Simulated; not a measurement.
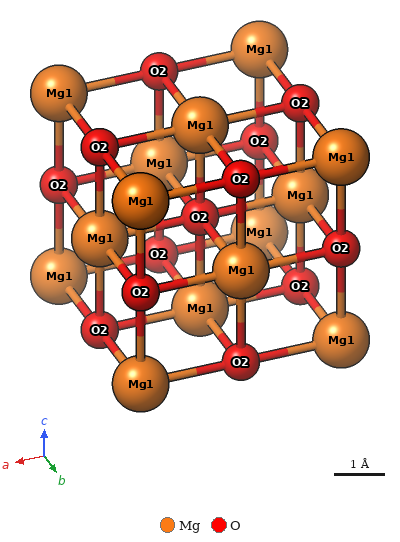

**Figure 1.** The structure as given in the input (ball-and-stick view of the cell 4 times as large as that of the calculation, set on its symmetry axes, seen at an oblique angle; atoms are numbered from 1 in the order of the input).

# What a change does: single-point calculation on MgO

System: MgO (Fm-3m, 2 atoms in the cell).
Method of run 1: DFT, r2SCAN, PAW, plane waves, scalar-relativistic, no spin polarisation.

The structure derives from an entry of the Crystallography Open Database. Text and figures count atoms from 1; the logs count them from 0 in places.

## Input, run 1
```yaml
crystal:
  lattice:
    - [0.0, 2.1905, 2.1905]
    - [2.1905, 0.0, 2.1905]
    - [2.1905, 2.1905, 0.0]
  atoms:
    - { symbol: Mg, position: [0.0, 0.0, 0.0] }
    - { symbol: O, position: [0.5, 0.5, 0.5] }
hamiltonian:
  xc: r2scan
  pseudopotentials: { kind: paw }
basis:
  ecutwfc: 500
kpoints:
  mp_grid: { grid: [8, 8, 8] }
scf:
  occupations: { method: fermi_dirac, width: 0.02 }
  lower_state_search: "off"
  algorithm: density_mixing
  max_iter: 50
  mixing: { algorithm: anderson, ndim: 1, beta: 0.2, preconditioner: kerker }
output:
  forces: true
  stress: true
```

Command:
```bash
dft run input.yaml --threads 2 --pin off --max-ram 5120MiB --backend cpu --events-out ev --progress --plain --runs-dir out
```

Hardware: 2 threads of AMD EPYC 7571, 16 GiB of memory available, shared host.

## Output, shortened to warnings, some set-up lines, iterations and results (run 1)
```
Basis set: ecut = 500 eV, 531 PW (Γ), exchange–correlation on 96×96×96 points (64 copies of the dense FFT grid, shifted against one another)
Symmetry: 48 space group operations
k-points: 29 of 512
Initial density: superposition of atomic densities (neutral atoms: chi_scale 0, normalization atom), corrected by the library's trained network
[...]
SCF iter   1: F=-2498.191744 eV  HF=-2498.131649 eV  |F-HF|=6.01e-2  |Δ(HF+E_count)|=         —  Δρ=1.03e-2  dr2=1.54e-2  dr2_τ=5.51e-2  ethr=1.77e-3  ⟨swp⟩=6.0  Hψ=2181  …
SCF iter   2: F=-2498.195319 eV  HF=-2498.202937 eV  |F-HF|=7.62e-3  |Δ(HF+E_count)|=   7.13e-2  Δρ=8.80e-3  dr2=1.36e-2  dr2_τ=2.53e-4  ethr=9.61e-5  ⟨swp⟩=2.7  Hψ=975  …
SCF iter   3: F=-2498.197294 eV  HF=-2498.201524 eV  |F-HF|=4.23e-3  |Δ(HF+E_count)|=   1.41e-3  Δρ=7.05e-3  dr2=8.57e-3  dr2_τ=2.05e-4  ethr=8.50e-5  ⟨swp⟩=2.0  Hψ=548  …
SCF iter   4: F=-2498.198368 eV  HF=-2498.200750 eV  |F-HF|=2.38e-3  |Δ(HF+E_count)|=   7.73e-4  Δρ=5.76e-3  dr2=5.56e-3  dr2_τ=1.50e-4  ethr=5.36e-5  ⟨swp⟩=1.8  Hψ=515  …
SCF iter   5: F=-2498.198948 eV  HF=-2498.200324 eV  |F-HF|=1.38e-3  |Δ(HF+E_count)|=   4.26e-4  Δρ=4.79e-3  dr2=3.73e-3  dr2_τ=1.13e-4  ethr=3.48e-5  ⟨swp⟩=1.0  Hψ=464  …
[... 33 lines ...]
SCF iter  39: F=-2498.199751 eV  HF=-2498.199751 eV  |F-HF|=2.74e-9  |Δ(HF+E_count)|=   6.02e-9  Δρ=3.44e-5  dr2=1.98e-7  dr2_τ=1.03e-8  ethr=1.63e-9  ⟨swp⟩=1.0  Hψ=348  …
SCF iter  40: F=-2498.199751 eV  HF=-2498.199751 eV  |F-HF|=1.82e-9  |Δ(HF+E_count)|=   4.74e-9  Δρ=3.00e-5  dr2=1.51e-7  dr2_τ=7.85e-9  ethr=1.24e-9  ⟨swp⟩=1.0  Hψ=348  …
SCF iter  41: F=-2498.199751 eV  HF=-2498.199751 eV  |F-HF|=1.21e-9  |Δ(HF+E_count)|=   3.72e-9  Δρ=2.62e-5  dr2=1.15e-7  dr2_τ=5.97e-9  ethr=9.46e-10  ⟨swp⟩=1.0  Hψ=348  …
SCF iter  42: F=-2498.199751 eV  HF=-2498.199751 eV  |F-HF|=8.00e-10  |Δ(HF+E_count)|=   2.91e-9  Δρ=2.29e-5  dr2=8.81e-8  dr2_τ=4.55e-9  ethr=6.25e-10  ⟨swp⟩=3.0  Hψ=800  …
SCF 1 converged in 42 iterations: F = -2498.199751 eV  dr2 = 8.81e-8
SCF converged after 42 iterations
Stability not checked: this state was not tested for a lower state beside it, because the mixer in use, unlike msr1, does not test its closes by its own steps (another_mixer; see scf.mixing.algorithm and scf.lower_state_search)
Free energy (F): -2498.199751 eV
Harris-Foulkes:  -2498.199751 eV  (|F-HF|=8.00e-10)
Internal energy: -2498.199751 eV  (E = F + TS)
E sigma→0 (E₀):  -2498.199751 eV
Fermi energy:    8.633635 eV
--- Per-component energies (eV) ---
  E_band       = -335.802358
  E_kinetic    = 253.300696
  E_local      = -1678.387112  (includes V_loc(G=0)·N_el)
  E_nonlocal   = 142.348980
  E_hartree    = 582.547147
  E_xc         = -102.130065
  E_vxc        = -147.597579  (∫ρ·V_xc dr)
  E_paw        = -456.175487  (= ΣΔE_a)
  E_vpaw       = -80.279734  (= ΣTr[D̂ρ^β])
  E_aug_tail   = 0.000997  (compensation charges beyond the density's cutoff)
  E_vtau       = 9.713801  (kinetic-family band-sum trace: ∫τ·v_τ [+ j·A + Jᵃ·Aᵃ] dr)
  E_ewald      = -1239.646758
  E_core_change = -0.058149  (= ΣΔE_core)
  E_smearing   = -0.000000  (= −TS)
  E_closure    = 0.000000  (closes the sum)
  Σ components = -2498.199751   (vs F -2498.199751, Δ=0.00e0)
--- Forces (eV/Å), atoms counted from 1 ---
  atom   1  Mg    -0.00000000     0.00000000     0.00000000
  atom   2  O      0.00000000    -0.00000000     0.00000000
  max |Σ_I F_I| component: 2.15e-29 eV/Å
--- Stress (GPa, compression-positive) ---
      -16.000021       0.000000       0.000000
        0.000000     -16.000021       0.000000
        0.000000      -0.000000     -16.000021
  P = ⅓ Tr σ = -16.0000 GPa (-160.000 kbar)
```

The input of run 2 differs as follows (lines with − go, lines with + come):
```diff
-  mixing: { algorithm: anderson, ndim: 1, beta: 0.2, preconditioner: kerker }
+  mixing: { algorithm: broyden, ndim: 8, beta: 0.9, preconditioner: none }
```

What does this change do to the results?

Both reach the same energy, so the change doesn't alter the result. The SCF takes 6 iterations against 42.

## Output, shortened to warnings, some set-up lines, iterations and results (run 2)
```
Basis set: ecut = 500 eV, 531 PW (Γ), exchange–correlation on 96×96×96 points (64 copies of the dense FFT grid, shifted against one another)
Symmetry: 48 space group operations
k-points: 29 of 512
Initial density: superposition of atomic densities (neutral atoms: chi_scale 0, normalization atom), corrected by the library's trained network
[...]
SCF iter   1: F=-2498.191744 eV  HF=-2498.131649 eV  |F-HF|=6.01e-2  |Δ(HF+E_count)|=         —  Δρ=1.03e-2  dr2=1.54e-2  dr2_τ=5.51e-2  ethr=1.77e-3  ⟨swp⟩=6.0  Hψ=2181  …
SCF iter   2: F=-2498.193012 eV  HF=-2498.203735 eV  |F-HF|=1.07e-2  |Δ(HF+E_count)|=   7.21e-2  Δρ=9.87e-3  dr2=1.27e-2  dr2_τ=1.59e-3  ethr=9.61e-5  ⟨swp⟩=3.0  Hψ=1138  …
SCF iter   3: F=-2498.195689 eV  HF=-2498.201946 eV  |F-HF|=6.26e-3  |Δ(HF+E_count)|=   1.79e-3  Δρ=6.58e-3  dr2=7.50e-3  dr2_τ=7.09e-4  ethr=7.91e-5  ⟨swp⟩=2.1  Hψ=699  …
SCF iter   4: F=-2498.199735 eV  HF=-2498.199767 eV  |F-HF|=3.15e-5  |Δ(HF+E_count)|=   2.18e-3  Δρ=4.74e-4  dr2=2.12e-5  dr2_τ=1.51e-6  ethr=4.69e-5  ⟨swp⟩=2.0  Hψ=674  …
SCF iter   5: F=-2498.199751 eV  HF=-2498.199751 eV  |F-HF|=3.53e-7  |Δ(HF+E_count)|=   1.57e-5  Δρ=5.68e-5  dr2=2.39e-7  dr2_τ=3.07e-8  ethr=1.33e-7  ⟨swp⟩=2.3  Hψ=560  …
SCF iter   6: F=-2498.199751 eV  HF=-2498.199751 eV  |F-HF|=7.09e-11  |Δ(HF+E_count)|=   2.04e-7  Δρ=2.91e-6  dr2=9.01e-10  dr2_τ=2.12e-10  ethr=6.25e-10  ⟨swp⟩=4.0  Hψ=1156  …
SCF 1 converged in 6 iterations: F = -2498.199751 eV  dr2 = 9.01e-10
SCF converged after 6 iterations
Stability not checked: this state was not tested for a lower state beside it, because the mixer in use, unlike msr1, does not test its closes by its own steps (another_mixer; see scf.mixing.algorithm and scf.lower_state_search)
Free energy (F): -2498.199751 eV
Harris-Foulkes:  -2498.199751 eV  (|F-HF|=7.09e-11)
Internal energy: -2498.199751 eV  (E = F + TS)
E sigma→0 (E₀):  -2498.199751 eV
Fermi energy:    8.633797 eV
--- Per-component energies (eV) ---
  E_band       = -335.805179
  E_kinetic    = 253.299382
  E_local      = -1678.386449  (includes V_loc(G=0)·N_el)
  E_nonlocal   = 142.349250
  E_hartree    = 582.546860
  E_xc         = -102.129758
  E_vxc        = -147.597105  (∫ρ·V_xc dr)
  E_paw        = -456.175126  (= ΣΔE_a)
  E_vpaw       = -80.278599  (= ΣTr[D̂ρ^β])
  E_aug_tail   = 0.000997  (compensation charges beyond the density's cutoff)
  E_vtau       = 9.713744  (kinetic-family band-sum trace: ∫τ·v_τ [+ j·A + Jᵃ·Aᵃ] dr)
  E_ewald      = -1239.646758
  E_core_change = -0.058149  (= ΣΔE_core)
  E_smearing   = -0.000000  (= −TS)
  E_closure    = 0.000000  (closes the sum)
  Σ components = -2498.199751   (vs F -2498.199751, Δ=0.00e0)
--- Forces (eV/Å), atoms counted from 1 ---
  atom   1  Mg    -0.00000000     0.00000000     0.00000000
  atom   2  O      0.00000000     0.00000000    -0.00000000
  max |Σ_I F_I| component: 9.89e-30 eV/Å
--- Stress (GPa, compression-positive) ---
      -16.000049      -0.000000       0.000000
       -0.000000     -16.000049       0.000000
        0.000000       0.000000     -16.000049
  P = ⅓ Tr σ = -16.0000 GPa (-160.000 kbar)
```

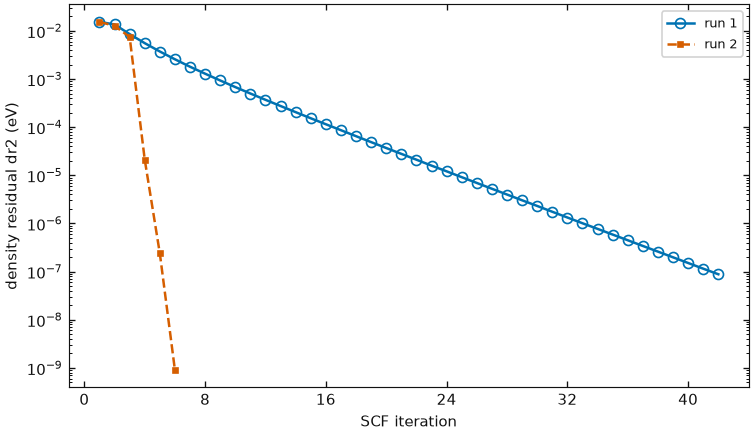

**Figure 2.** Convergence of the two runs: density residual dr2 against the SCF iteration. Run 1 takes 42 iterations in all, and run 2 takes 6.

## The two runs side by side

| quantity | run 1 | run 2 |
| --- | --- | --- |
| outcome | converged | converged |
| free energy per atom (eV) | −1249.0999 | −1249.0999 |
| pressure (GPa) | −16.00 | −16.00 |
| largest force (eV/Å) | 0.000 | 0.000 |
| SCF iterations | 42 | 6 |
| irreducible k-points | 29 | 29 |
| plane waves at Γ | 531 | 531 |
| wall time (shared host) | 5 s | 1.9 s |

For both runs: The cell is under a tension of 16.0 GPa at this level, so it is not at its volume of zero pressure.
